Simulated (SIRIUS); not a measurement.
# Energy of In along an even scaling of the cell

System: In (Im-3m, 1 atom in the cell).
Method: Kohn-Sham DFT of a periodic cell, PBEsol, dojo-sr-pbesol-0.4.1-standard, no spin polarisation (SIRIUS 7.12.0).

The 7 runs differ only in the geometry, by an even scaling of the cell at fixed fractional positions. The structure derives from a Materials Project entry.

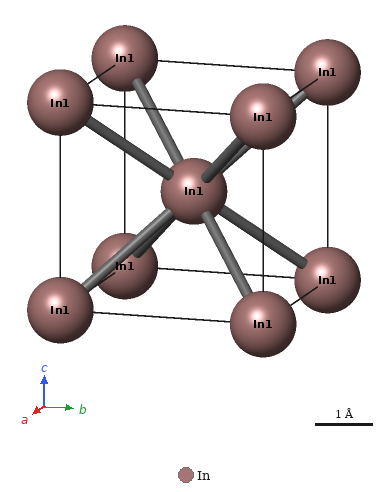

Figure 1. The structure of run 4 (ball-and-stick view of the cell 2 times as large as that of the calculation, set on its symmetry axes, seen slightly off an axis; atoms are numbered from 1 in the order of the input). An atom can appear more than once, as a periodic image.

### Input of run 4
```
{
  "control": {
    "processing_unit": "cpu",
    "verbosity": 2,
    "num_bands_to_print": 13,
    "print_forces": true,
    "print_stress": true
  },
  "parameters": {
    "electronic_structure_method": "pseudopotential",
    "xc_functionals": ["XC_GGA_X_PBE_SOL", "XC_GGA_C_PBE_SOL"],
    "gk_cutoff": 8.4,
    "pw_cutoff": 16.8,
    "ngridk": [10, 10, 10],
    "shiftk": [0, 0, 0],
    "smearing": "fermi_dirac",
    "smearing_width": 0.0018374661,
    "num_bands": 13,
    "num_mag_dims": 0,
    "num_dft_iter": 100,
    "energy_tol": 1e-08,
    "density_tol": 1e-06
  },
  "iterative_solver": {
    "type": "davidson",
    "min_tolerance": 1e-10
  },
  "mixer": {
    "type": "anderson",
    "beta": 0.7,
    "max_history": 8
  },
  "settings": {
    "tol_ne": 1e-10,
    "pseudo_grid_cutoff": 6.5
  },
  "unit_cell": {
    "lattice_vectors": [
      [-3.557457126295, 3.557457126295, 3.557457126295],
      [3.557457126295, -3.557457126295, 3.557457126295],
      [3.557457126295, 3.557457126295, -3.557457126295]
    ],
    "atom_coordinate_units": "lattice",
    "atom_types": ["In"],
    "atom_files": {
      "In": "In.json"
    },
    "atoms": {
      "In": [
        [0.0, 0.0, 0.0]
      ]
    }
  }
}
```

Command:
```bash
upf_to_json In.upf
OMP_NUM_THREADS=1 sirius.scf --input=sirius.json --output=out.json --task=0
```

Run 5 differs from it as follows:
```diff
-      [-3.557457126295, 3.557457126295, 3.557457126295],
-      [3.557457126295, -3.557457126295, 3.557457126295],
-      [3.557457126295, 3.557457126295, -3.557457126295]
+      [-3.581017131608, 3.581017131608, 3.581017131608],
+      [3.581017131608, -3.581017131608, 3.581017131608],
+      [3.581017131608, 3.581017131608, -3.581017131608]
```

### Results, with one run withheld

```csv
run,volume per atom (Å³),"free energy per atom, from the lowest run given (meV)",pressure (GPa)
1,25.085,2.56,1.26
2,25.618,0.00,0.29
3,26.152,0.47,−0.56
4,26.686,3.61,−1.31
5,27.220,?,?
6,27.753,16.68,−2.57
7,28.287,26.14,−3.11
```

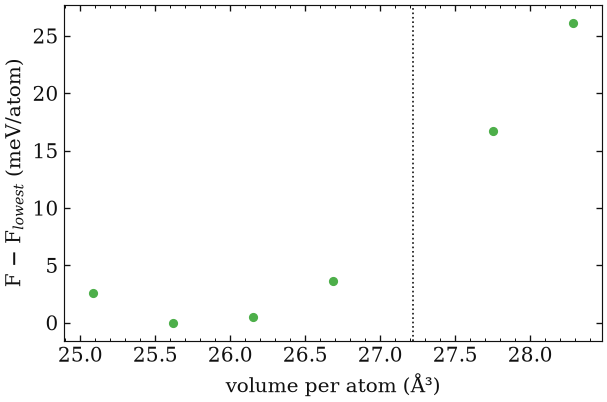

Figure 2. Free energy per atom of the runs given; the dotted line marks run 5.

Estimate the energy of run 5 from the others.

A cubic polynomial in V^(−2/3) (the Birch–Murnaghan form), fitted to the 6 runs given, misses them by at most 0.01 meV per atom. With x = V^(−2/3) − 0.11234 Å⁻², it reads F = 2.6266 − 2518.3 x + 5.6476e+05 x² + 2.2159e+06 x³ (meV per atom). At run 5 it gives 9.11 meV per atom, and the run itself gives 9.09. The slope of the fit gives a pressure −dF/dV of −1.98 GPa there, and the run prints −1.98 GPa. The fit has its minimum at 25.796 Å³ per atom, where V d²F/dV² gives 42 GPa: the bulk modulus at this level, since symmetry fixes the shape and the positions.

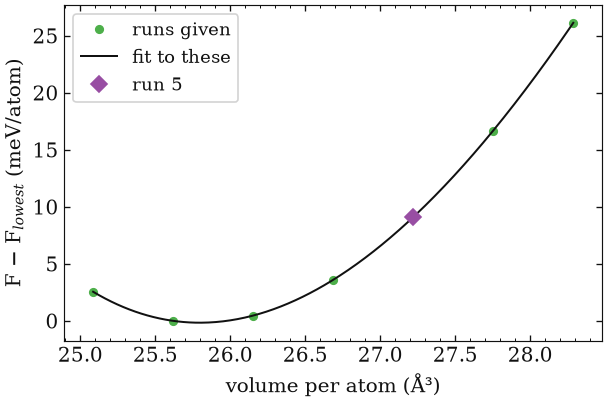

Figure 3. The fit and the withheld run.

### Some lines of the output (run 5)
```
[...]
[find] Free energy (E-TS)             :     -66.29718007 (Ha),    -132.59436014 (Ry)
[find] Efermi                         :       0.35799125
[find] Total energy                   :     -66.29698298 (Ha),    -132.59396597 (Ry)
[find] Free energy (E-TS)             :     -66.29718008 (Ha),    -132.59436016 (Ry)
[find] Efermi                         :       0.35799135
[find] Total energy                   :     -66.29698299 (Ha),    -132.59396598 (Ry)
[find] Free energy (E-TS)             :     -66.29718008 (Ha),    -132.59436017 (Ry)
[find] Efermi                         :       0.35799124
[find] Efermi                         :       0.35799121
[find] Free energy (E-TS)             :     -66.29718009 (Ha),    -132.59436017 (Ry)
[find] Efermi                         :       0.35799127
[find] Efermi                         :       0.35799142
[find] Efermi                         :       0.35799161
[find] Efermi                         :       0.35799153
```

Timing: 7 timed runs behind this (PBEsol single point) took 14 to 21 s of wall time each (median 19 s), on one thread of Intel Xeon 6975P-C (Granite Rapids). The hosts were shared, so the times are rough.
